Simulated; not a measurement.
System: TiNi.

The calculation's input:

```
crystal:
  lattice:
    - [3.0112878667, 0.0, 0.0]
    - [0.0, 3.0112878667, 0.0]
    - [0.0, 0.0, 3.0112878667]
  atoms:
    - { symbol: Ti, position: [0.5, 0.5, 0.5] }
    - { symbol: Ni, position: [0.0, 0.0, 0.0] }
basis:
  ecutwfc: 420
kpoints:
  mp_grid: { grid: [14, 14, 14] }
hamiltonian:
  xc: pbe
scf:
  occupations: { method: fermi_dirac, width: 0.15 }
output:
  forces: true
  stress: true
  eigenvalues: true
  write_density: true
  write_potential: true
  elf: true
  volumetric_format: npy
relax:
  adjacent_minimum: "off"
  f_tol: 0.001
  max_steps: 60
  cell: { stress_tol: 0.01 }
```

Launched as:

```sh
dft run input.yaml --threads 1 --pin off --max-ram 2560MiB --backend cpu --events-out ev --progress --plain --runs-dir out
```

Below, planes, directions and counts refer to the conventional cell (a = 3.01 Å, b = 3.01 Å, c = 3.01 Å, α = 90.00°, β = 90.00°, γ = 90.00°).

The fields are those of the run's last geometry, not of the input's.

Space group Pm-3m; a structure from a database of computed crystals, not necessarily the ambient phase; computed without spin polarisation.

Method: DFT PBE, scalar-relativistic, plane waves, PAW.

### What will maps of the valence pseudo-density and electron localisation function show?

Ti–Ni (2.61 Å): ρ at the midpoint is about 0.27 e/Å³; the ELF is about 0.25 at the midpoint: no localised pair shows between them.

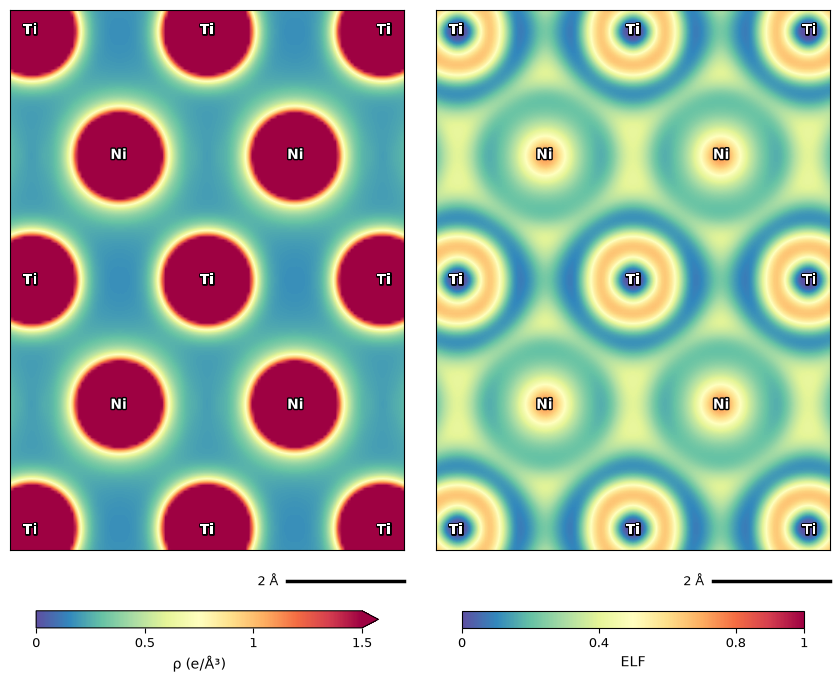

Computed valence pseudo-density and electron localisation function on the (011) plane of the conventional cell, in this order. 

Core electrons are frozen (PAW), and the valence fields are smoothed inside the atomic spheres.

A run of the PBE cell relaxation behind this (2 atoms in its input) took 15 s of wall time on one thread of Arm Neoverse V1. The host was shared with other jobs. The program was a development build.
